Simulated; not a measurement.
Run report: TaSe₂, band-structure calculation

TaSe₂ (6 atoms in the cell), computed with DFT PBE, scalar-relativistic, plane waves, PAW, spin-polarised.

The structure derives from an entry of the Crystallography Open Database.

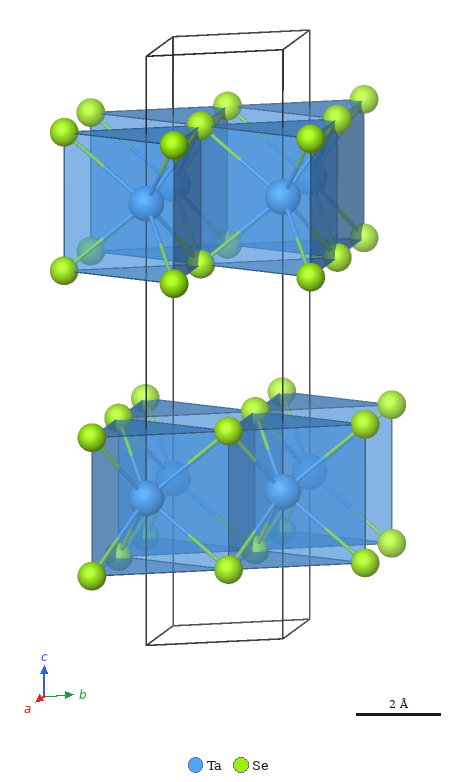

Fig. 1: The input geometry (polyhedral view of the cell of the calculation, seen slightly off an axis; polyhedra are completed across the faces of the cell). An atom can appear more than once, as a periodic image.

Key numbers:

- outcome: converged
- space group (tolerance 0.01 Å): P6₃/mmc (194)
- electrons treated: 90
- free energy: −41745.7428 eV
- Fermi energy: 9.262 eV
- gap on the k-point mesh: none (metallic)
- net moment of the cell: −0.26 μB
- integrated absolute moment: 0.27 μB
- pressure: 0.01 GPa
- largest force (length of the vector): 0.001 eV/Å
- hardware: 4 threads of Intel Xeon @ 2.50GHz (Skylake/Cascade Lake), 32 GiB of memory available, shared host
- wall time: 57 s (CPU time 3.7 min)
- peak memory: 1.5 GiB

Warnings of the run: no lower state was ruled out. Spin–orbit coupling is left out, which matters for Ta.

The input:
```yaml
crystal:
  lattice:
    - [3.4710704962, 0.0, 0.0]
    - [-1.7355352481, 3.006035228, 0.0]
    - [0.0, 0.0, 14.2597867989]
  atoms:
    - { symbol: Ta, position: [0.0, 0.0, 0.25], spin: -0.07 }
    - { symbol: Ta, position: [0.0, 0.0, 0.75], spin: -0.07 }
    - { symbol: Se, position: [0.3333333333, 0.6666666667, 0.1324401899] }
    - { symbol: Se, position: [0.6666666667, 0.3333333333, 0.6324401899] }
    - { symbol: Se, position: [0.3333333333, 0.6666666667, 0.3675598101] }
    - { symbol: Se, position: [0.6666666667, 0.3333333333, 0.8675598101] }
basis:
  ecutwfc: 420
  ecutrho_ratio: 4
kpoints:
  mp_grid: { grid: [10, 10, 2] }
  band_path:
    path:
      - [[0.0, 0.0, 0.0], [0.5, 0.0, 0.0], [0.33333333, 0.33333333, 0.0], [0.0, 0.0, 0.0], [0.0, 0.0, 0.5], [0.5, 0.0, 0.5], [0.33333333, 0.33333333, 0.5], [0.0, 0.0, 0.5]]
      - [[0.5, 0.0, 0.5], [0.5, 0.0, 0.0]]
      - [[0.33333333, 0.33333333, 0.5], [0.33333333, 0.33333333, 0.0]]
    npoints: 14
hamiltonian:
  xc: pbe
scf:
  occupations: { method: gaussian, width: 0.05 }
  lower_state_search: "off"
  n_extra_bands: 23
output:
  forces: true
  stress: true
  eigenvalues: true
  populations: true
  dos: { projected: true, de: 0.02, nscf_kmesh: { grid: [15, 15, 3] } }
  bader: true
  write_density: true
  write_potential: true
  elf: true
  volumetric_format: npy
magnetization:
  spin_polarized: true
checkpoint:
  read: start.run
  write: ck
  compress: false
  write_wavefunctions: false
  write_every: 100000
```

Launch command:
```bash
dft run input.yaml --threads 4 --pin off --max-ram 7168MiB --backend cpu --events-out ev --progress --plain --runs-dir out
```

What the program printed:
```
scf.n_extra_bands = 23 over 45 filled bands (N_el = 90.0): the run solves 68 bands
Engine: dft, x86_64-unknown-linux-gnu
Pseudopotentials: kind: paw
Pseudopotential: Ta, paw, valence charge 13, recommended cutoff 420 eV (normal), Ta.paw
Pseudopotential: Se, paw, valence charge 16, recommended cutoff 420 eV (normal), Se.paw
Functional definition: PBE
  parameter kappa = 0.804
  parameter beta = 0.06672455060314922
  exchange = pbe_x(kappa = kappa, mu = beta*pi^2/3)
  correlation = pbe_c(beta = beta)
Crystal: 6 atoms, lattice volume = 148.789 Å³
Basis set: ecut = 420 eV, 2897 PW (Γ), exchange–correlation on 48×48×192 points (8 copies of the dense FFT grid, shifted against one another)
Bands: 68, of which v1, the nominal top of the filled ones, is band 45 counted from 1 (44 counted from 0)
Symmetry: 24 space group operations
Space group: P63/mmc (ITA 194), of the structure as read, at distance tolerance 5.3e-5 Å
Magnetic group: BNS 194.263 (UNI 1493), of the structure as read, at distance tolerance 5.3e-5 Å
k-points: 28 of 200
Non-local potential: Ta, projectors of the file, l = 0: 3, l = 1: 2, l = 2: 2, l = 3: 1
Non-local potential: Se, projectors of the file, l = 0: 2, l = 1: 2, l = 2: 3, l = 3: 1
PAW form: soft (Blöchl's): semilocal exchange-correlation on the pseudo side does not see the compensation charge
PAW one-centre angular grid: Ta, 590 points (default); XC on 64 Gauss nodes
PAW one-centre angular grid: Se, 590 points (default); XC on 64 Gauss nodes
Initial density: read from a saved state, or passed on in memory by an earlier SCF of this step, an earlier step, the calling program or the single point that the run made first
Starting moments: Σ|m| = 0.14 μB on 2 of 6 sites; this step starts from the density that it was given
Initial wavefunctions: pseudopotential atomic-orbital guess
Functional: x = pbe(κ = 0.804, μ = 0.2195149727645171), c = pbe(β = 0.06672455060314922)
iter 1 solved again at ethr=9.98e-8 eV; its pass at ethr=3.10e-3 eV (dr2=8.98e-5 eV) is discarded
SCF iter   1: F=—  HF=-41745.742803 eV  |F-HF|=—  |Δ(HF+E_count)|=         —  Δρ=2.14e-7 (↑1.77e-7 ↓2.14e-7)  dr2=2.81e-10  dr2_m=6.39e-12  M=-0.260 μB ∫|m|=0.268 μB  β_m=0.30  ethr=9.98e-8  ⟨swp⟩=3.5  Hψ=26152  notcnv=0
eigensolver tolerance schedule: the retry pair's looser diagonalisation over-reported the residual by 319657.81 of it (diagonalisation noise at an unbounded share of the residual, at the tolerance the schedule requests for it); recorded, not acted on — ethr = c·dr2/N_el stays at c = 1.0e-1
preconditioner: auto → none  [metal: Δε(μ)=0.011 eV  Ē_g=11.887 eV  σ=0.050 eV  W_gap=0.13  n_scr=52 (ndim 8)  ℏωp=17.8 eV  f_vac=0.162  D(μ)=6.11/eV (n_scr^D=54)]
SCF iter   2: F=-41745.742804 eV  HF=-41745.742804 eV  |F-HF|=1.46e-10  |Δ(HF+E_count)|=   3.18e-7  Δρ=1.07e-7 (↑1.04e-7 ↓1.07e-7)  dr2=1.93e-10  dr2_m=5.28e-12  M=-0.260 μB ∫|m|=0.268 μB  ethr=1.00e-12  ⟨swp⟩=12.2  Hψ=22648  notcnv=0
SCF 1 converged in 2 iterations: F = -41745.742804 eV  dr2 = 1.93e-10
  greatest PAW one-centre occupation: 1.000 electrons in one spin orbital (limit 2), on the Se atom at site 5 (counted from 0), in its partial waves of l = 2
NSCF: frozen V_eff on 129 k-points
NSCF: frozen V_eff on 54 k-points
SCF converged after 2 iterations
Magnetization: -0.2604 μB (44.8698 up, 45.1302 down)
Absolute magnetization: 0.2678 μB (∫|ρ↑−ρ↓|, with the PAW one-centre terms)
Spin contamination: 0.0003 ħ² per cell (⟨S²⟩ above its minimum at these occupations)
Per-site moments (μB) at R_I (Å): [(-0.06275057602316732, 1.0777507065850858), (-0.06275057602316714, 1.0777507065850855), (-0.004705952639505807, 1.0777507065850858), (-0.004705952639505842, 1.0777507065850855), (-0.004705952639505865, 1.0777507065850858), (-0.004705952639505773, 1.0777507065850862)]
Free energy (F): -41745.742804 eV
Harris-Foulkes:  -41745.742804 eV  (|F-HF|=1.46e-10)
Internal energy: -41745.735162 eV  (E = F + TS)
E sigma→0 (E₀):  -41745.738983 eV
Entropy (-TS):   -0.007642 eV (-1.274 meV/atom)
Fermi energy:    9.261512 eV
--- Per-component energies (eV) ---
  E_band       = -1910.748114
  E_kinetic    = 1205.118096
  E_local      = -13090.433847  (includes V_loc(G=0)·N_el)
  E_nonlocal   = -2354.990513
  E_hartree    = 6240.286735
  E_xc         = -854.191454
  E_vxc        = -801.339685  (∫ρ·V_xc dr)
  E_paw        = -24437.931872  (= ΣΔE_a)
  E_vpaw       = 650.327040  (= ΣTr[D̂ρ^β])
  E_aug_tail   = -0.002003  (compensation charges beyond the density's cutoff)
  E_ewald      = -8453.590303
  E_smearing   = -0.007642  (= −TS)
  E_closure    = 0.000000  (closes the sum)
  Σ components = -41745.742804   (vs F -41745.742804, Δ=0.00e0)
--- Forces (eV/Å), atoms counted from 1 ---
  atom   1  Ta     0.00000000    -0.00000000     0.00000000
  atom   2  Ta     0.00000000     0.00000000     0.00000000
  atom   3  Se    -0.00000000    -0.00000000     0.00149109
  atom   4  Se    -0.00000000     0.00000000     0.00149109
  atom   5  Se     0.00000000    -0.00000000    -0.00149109
  atom   6  Se     0.00000000     0.00000000    -0.00149109
  max |Σ_I F_I| component: 6.94e-18 eV/Å
--- Stress (GPa, compression-positive) ---
        0.006059      -0.000000       0.000000
        0.000000       0.006059       0.000000
        0.000000       0.000000       0.015219
  P = ⅓ Tr σ = 0.0091 GPa (0.091 kbar)
--- Band table (eV; the first three rows and the last of 56) ---
  k-point 0 ↑: bands = ["-58.8470", "-58.8470", "-37.8858", "-37.8858", "-37.8858", "-37.8858", "-37.8855", "-37.8855", "-37.8855", "-37.8855", "-37.8629", "-37.8629", "-37.8629", "-37.8629", "-37.8621", "-37.8621", "-37.8620", "-37.8620", "-37.8530", "-37.8530", "-37.8510", "-37.8510", "-25.3214", "-25.3214", "-25.2633", "-25.2633", "-25.2633", "-25.2633", "-4.7482", "-4.6799", "-3.6035", "-3.4869", "3.6400", "4.1110", "7.1106", "7.3466", "7.3466", "7.3555", "7.3555", "8.3814", "8.3814", "8.3905", "8.3905", "8.4016", "9.7259", "10.3465", "12.4072", "12.4072", "12.4626", "12.4626", "12.5293", "12.5293", "12.5648", "12.5648", "13.3085", "13.9239", "16.5284", "16.7479", "16.8134", "17.8318", "19.5418", "19.5418", "19.6142", "19.6142", "20.2831", "21.3397", "21.6597", "21.7077"]
  k-point 1 ↑: bands = ["-58.8470", "-58.8470", "-37.8858", "-37.8858", "-37.8858", "-37.8858", "-37.8855", "-37.8855", "-37.8855", "-37.8855", "-37.8629", "-37.8629", "-37.8629", "-37.8629", "-37.8620", "-37.8620", "-37.8620", "-37.8620", "-37.8530", "-37.8530", "-37.8510", "-37.8510", "-25.3214", "-25.3214", "-25.2633", "-25.2633", "-25.2633", "-25.2633", "-4.7156", "-4.7156", "-3.5439", "-3.5439", "3.8537", "3.8537", "7.3510", "7.3510", "7.3510", "7.3510", "7.6844", "7.6844", "8.3860", "8.3860", "8.3860", "8.3860", "10.1314", "10.1314", "12.4294", "12.4294", "12.4294", "12.4294", "12.5526", "12.5526", "12.5526", "12.5526", "13.6146", "13.6146", "16.5440", "16.5440", "17.3314", "17.3314", "19.5738", "19.5738", "19.5738", "19.5738", "20.8533", "20.8533", "21.9861", "21.9861"]
  k-point 2 ↑: bands = ["-58.8463", "-58.8463", "-37.8857", "-37.8857", "-37.8856", "-37.8856", "-37.8855", "-37.8855", "-37.8853", "-37.8853", "-37.8629", "-37.8629", "-37.8629", "-37.8629", "-37.8622", "-37.8622", "-37.8621", "-37.8621", "-37.8529", "-37.8529", "-37.8509", "-37.8509", "-25.3176", "-25.3176", "-25.2818", "-25.2818", "-25.2676", "-25.2676", "-4.6273", "-4.5598", "-3.5481", "-3.4363", "3.8038", "4.2716", "6.8936", "6.9059", "6.9453", "7.4515", "7.4638", "7.7388", "8.1543", "8.1723", "8.2683", "8.6793", "9.6925", "10.1367", "12.0580", "12.2300", "12.3214", "12.3964", "12.4229", "12.4562", "12.6650", "12.7261", "14.0802", "14.5884", "17.0935", "17.1341", "17.5147", "18.0605", "18.5590", "19.0158", "19.9308", "20.0562", "20.3412", "20.9290", "21.1253", "21.4730"]
  k-point 27 ↓: bands = ["-58.8727", "-58.8727", "-37.8855", "-37.8855", "-37.8851", "-37.8851", "-37.8846", "-37.8846", "-37.8846", "-37.8846", "-37.8645", "-37.8645", "-37.8638", "-37.8638", "-37.8635", "-37.8635", "-37.8634", "-37.8634", "-37.8527", "-37.8527", "-37.8506", "-37.8506", "-25.4651", "-25.4651", "-25.4216", "-25.4216", "-25.3219", "-25.3219", "-3.0230", "-3.0230", "-2.8071", "-2.8071", "4.5702", "4.5702", "4.7601", "4.7601", "5.6827", "5.6827", "5.9844", "5.9844", "6.5203", "6.5203", "7.5782", "7.5782", "9.7507", "9.7507", "11.4935", "11.4935", "12.8057", "12.8057", "13.3317", "13.3317", "14.2772", "14.2772", "15.3231", "15.3231", "16.0999", "16.0999", "18.2384", "18.2384", "18.8455", "18.8455", "20.0675", "20.0675", "20.6314", "20.6314", "21.1409", "21.1409"]
--- Löwdin populations: 6 sites ---
  site symbol       q [e]    m [muB]
     0     Ta     12.4589    -0.1157
     1     Ta     12.4589    -0.1157
     2     Se     16.1753    -0.0050
     3     Se     16.1753    -0.0050
     4     Se     16.1753    -0.0050
     5     Se     16.1753    -0.0050
  spilling = 0.004233 (of n_electrons = 90.000000)
--- Bader charges: 6 sites ---
  site symbol  charge [e]  shift [e]    m [muB]
     0     Ta      1.5401     0.0052    -0.0961
     1     Ta      1.5402     0.0052    -0.0961
     2     Se     -0.7701     0.0026    -0.0170
     3     Se     -0.7701     0.0026    -0.0170
     4     Se     -0.7701     0.0026    -0.0170
     5     Se     -0.7701     0.0026    -0.0170
  estimated error of the sums over rays = 8.8e-4 e
```

File bader_charges.tsv:
```
# site	symbol	x_ang	y_ang	z_ang	partial_charge_e	electrons	volume_ang3	relative_density_drop	shared_charge_e	partial_wave_shift_e	spin_moment_mub
# quadrature_error_electrons = 8.8e-4
0	Ta	0.0000	0.0000	3.5649	1.54014	71.45986	14.53	-	1.54014	0.00516	-0.09609
1	Ta	0.0000	0.0000	10.6948	1.54019	71.45981	14.53	-	1.54019	0.00516	-0.09609
2	Se	0.0000	2.0040	1.8886	-0.77006	34.77006	29.85	-	-0.77006	0.00258	-0.01704
3	Se	1.7355	1.0020	9.0185	-0.77011	34.77011	29.85	-	-0.77011	0.00258	-0.01704
4	Se	0.0000	2.0040	5.2413	-0.77007	34.77007	29.85	-	-0.77007	0.00258	-0.01704
5	Se	1.7355	1.0020	12.3712	-0.77007	34.77007	29.85	-	-0.77007	0.00258	-0.01704
```

File populations.tsv:
```
# site	symbol	l	j	q_up	q_dn
# orbitals = lowdin
# n_electrons = 90.000000
# spilling = 0.004233
0	Ta	0_5S	-	0.988677	0.988698
0	Ta	0_6S	-	0.307829	0.310871
0	Ta	1_5P	-	2.997959	2.998083
0	Ta	2_5D	-	1.877123	1.989617
1	Ta	0_5S	-	0.988677	0.988698
1	Ta	0_6S	-	0.307829	0.310871
1	Ta	1_5P	-	2.997959	2.998083
1	Ta	2_5D	-	1.877123	1.989617
2	Se	0_4S	-	0.910075	0.910706
2	Se	1_4P	-	2.175211	2.179531
2	Se	2_3D	-	4.999902	4.999905
3	Se	0_4S	-	0.910075	0.910706
3	Se	1_4P	-	2.175211	2.179531
3	Se	2_3D	-	4.999902	4.999905
4	Se	0_4S	-	0.910075	0.910706
4	Se	1_4P	-	2.175211	2.179531
4	Se	2_3D	-	4.999902	4.999905
5	Se	0_4S	-	0.910075	0.910706
5	Se	1_4P	-	2.175211	2.179531
5	Se	2_3D	-	4.999902	4.999905
```

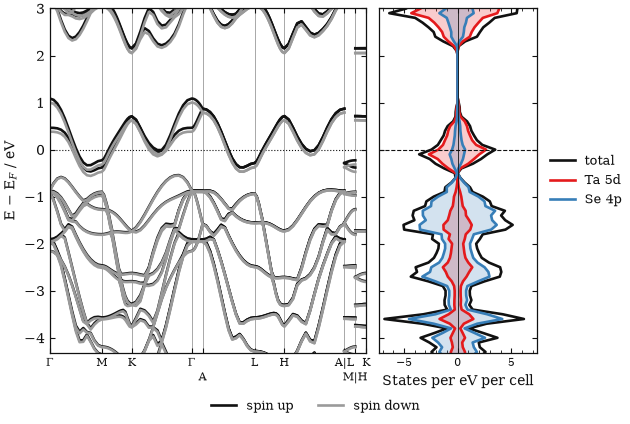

Fig. 2: Band structure along Γ–M–K–Γ–A–L–H–A|L–M|H–K and density of states (projected on Löwdin-orthogonalised atomic shells), with energies from the Fermi level. Bands cross the Fermi level: a metal at this level of theory.

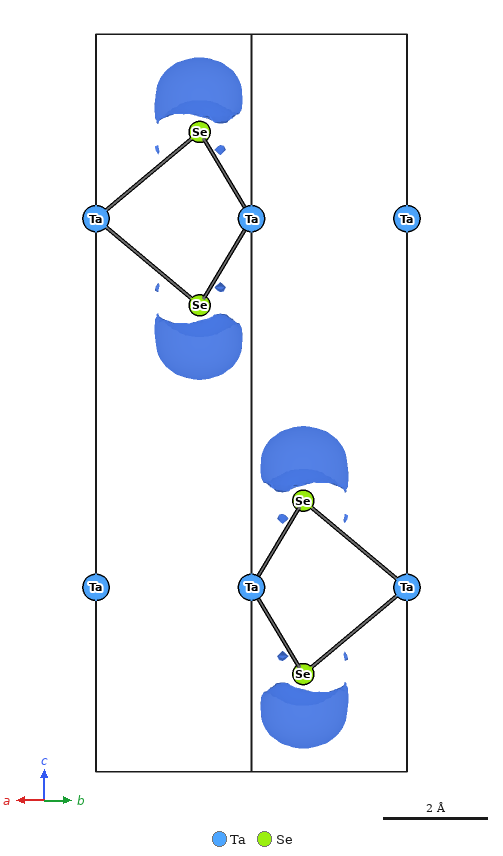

Fig. 3: Isosurface of the electron localisation function at 0.8 (blue), seen along [110]. Only the valence region is drawn (cores and ρ < 0.01 e/Å³ removed). Sticks mark near contacts. The outline is the cell set on symmetry axes. Along the contacts the grid gives the following. Ta–Se (2.61 Å): the ELF is about 0.55 at the midpoint. The plotted fields are those of the smooth pseudo-waves, so they aren't physical inside the PAW spheres.

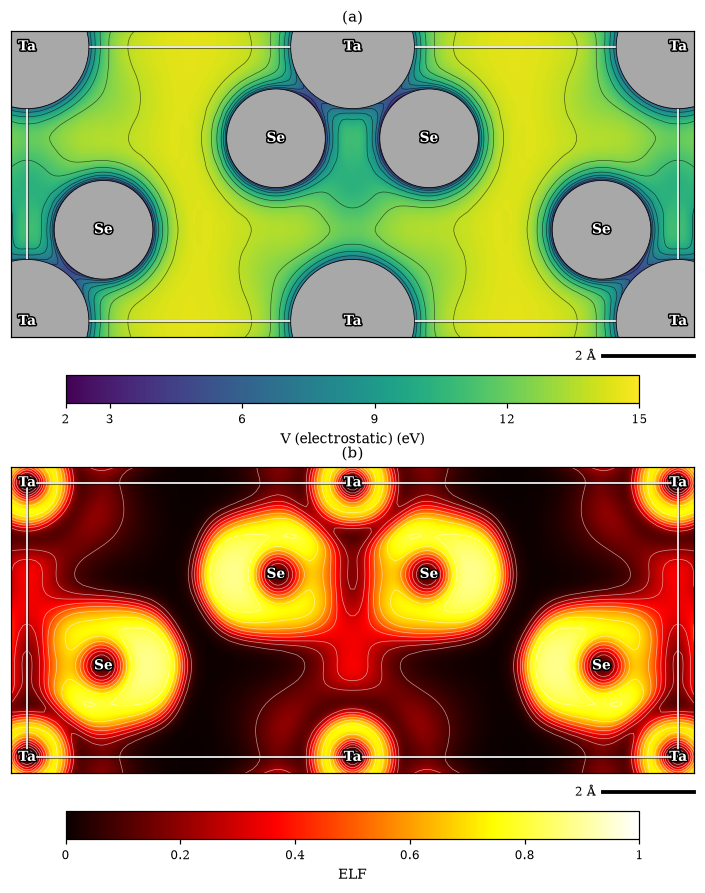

Fig. 4: (a) electrostatic potential (local pseudopotential plus Hartree) felt by an electron; (b) ELF on the (110) plane of the conventional cell. Grey discs, where drawn, cover atomic cores. Atoms in the plane: Ta and Se. Ta–Se (2.61 Å): the ELF is about 0.55 at the midpoint. The strong features right at Ta lie inside the PAW spheres (semicore, d or f shells) and say nothing about bonding. Outside the cores the potential energy rises away from the atoms and is highest about 2.7 Å from the nearest atoms; outside the discs it spans about 12 eV, and its zero is arbitrary.

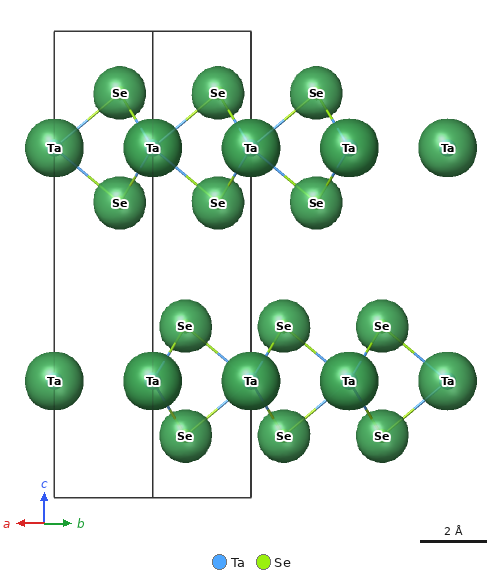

Fig. 5: Isosurface of the valence electron density at 1 e/Å³ (green), seen along [110]. Sticks mark near contacts. The outline is the cell set on symmetry axes. At this value the density breaks into separate islands; it holds about 70 % of the electrons treated as valence (semicore included). It is pinched off along the Ta–Se (2.61 Å) contacts. On the grid the lowest density along these lines, outside the cores, is 0.47 e/Å³ (Ta–Se, 2.61 Å).
